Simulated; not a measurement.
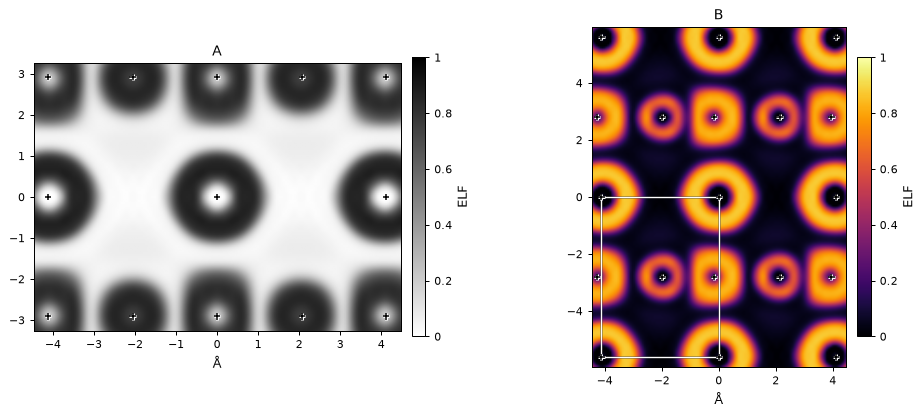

The electron localisation function of 2 systems, each on a plane through atoms (crosses mark nuclei in the plane).

The calculation used DFT, PBE, plane waves, PAW.

System 1: BaTiO₃, the (11̄0) plane of the conventional cell. Space group P4mm; a structure from a database of computed crystals, not necessarily the ambient phase; started from the database structure prototype, which need not be the ambient phase; computed pressure about 3 GPa in this cell; computed without spin polarisation.

```
CELL_PARAMETERS angstrom
3.97204 0.00000 0.00000
0.00000 3.97204 0.00000
0.00000 0.00000 4.11299
ATOMIC_POSITIONS crystal
Ba 0.50000 0.50000 0.58504
Ti 0.00000 0.00000 0.10316
O 0.00000 0.50000 0.06291
O 0.50000 0.00000 0.06291
O 0.00000 0.00000 0.54597
```

System 2: SrHfO₃, the (011) plane of the conventional cell. Space group Pm-3m; started from the cubic perovskite prototype, which need not be the ambient phase; computed pressure about 4 GPa in this cell.

```yaml
crystal:
  lattice:
    - [4.11806, 0.00000, 0.00000]
    - [0.00000, 4.11806, 0.00000]
    - [0.00000, 0.00000, 4.11806]
  atoms:
    - { symbol: Sr, position: [0.00000, 0.00000, 0.00000] }
    - { symbol: Hf, position: [0.50000, 0.50000, 0.50000] }
    - { symbol: O, position: [0.50000, 0.50000, 0.00000] }
    - { symbol: O, position: [0.50000, 0.00000, 0.50000] }
    - { symbol: O, position: [0.00000, 0.50000, 0.50000] }
```

Match each panel to its system.

Answer. Panel A is system 2, SrHfO₃: the plane holds Sr, Hf and O. Hf–O (2.06 Å): the ELF peaks at about 0.85 in the valence shell of O, 0.6 Å from its nucleus, and drops to about 0.20 between the two atoms (no shared electron pair shows on this line). Panel B is system 1, BaTiO₃: the plane holds Ba, Ti and O. Ti–O (1.82 Å): the ELF peaks at about 0.80 in the valence shell of O, 0.5 Å from its nucleus, and is about 0.30 at the midpoint (no shared electron pair shows on this line).

Timing: of two timed runs behind this (PBE single point; inputs of 5 atoms), the shorter took 1.5 s of wall time and the longer 3.1 s, on 2 threads of AMD EPYC 7R13 (Zen 3). Launch command: `dft run input.yaml --threads 2 --pin off --max-ram 20275MiB --backend cpu --events-out ev --progress --plain --runs-dir out`. The hosts were shared, so the times are rough. The program was a development build.
